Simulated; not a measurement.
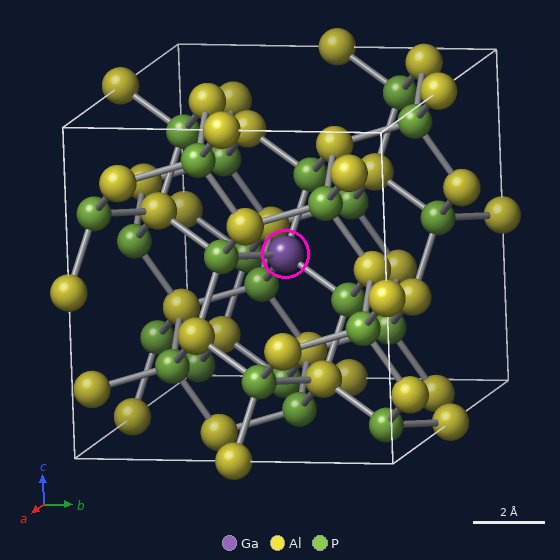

The crystal in a ball-and-stick representation, seen slightly off an axis. The wireframe shows the supercell. The host is AlP, in a cell of 48 sites, and the cell is neutral. A ring marks the defect's site.

Name the defect and give its surroundings.

Gallium on an aluminium site (a substitutional impurity). It is bonded to four P in a tetrahedral arrangement at about 2.4 Å.

The atoms were relaxed in the host's cell with the program, DFT PBE, scalar-relativistic, plane waves, PAW.

Time and hardware: the PBE relaxation behind this (48 atoms in its input) needed 35 s of wall time on 4 threads of Arm Neoverse V1, with a peak memory of 1.7 GiB. The machine was shared with other jobs. The program was a development build.
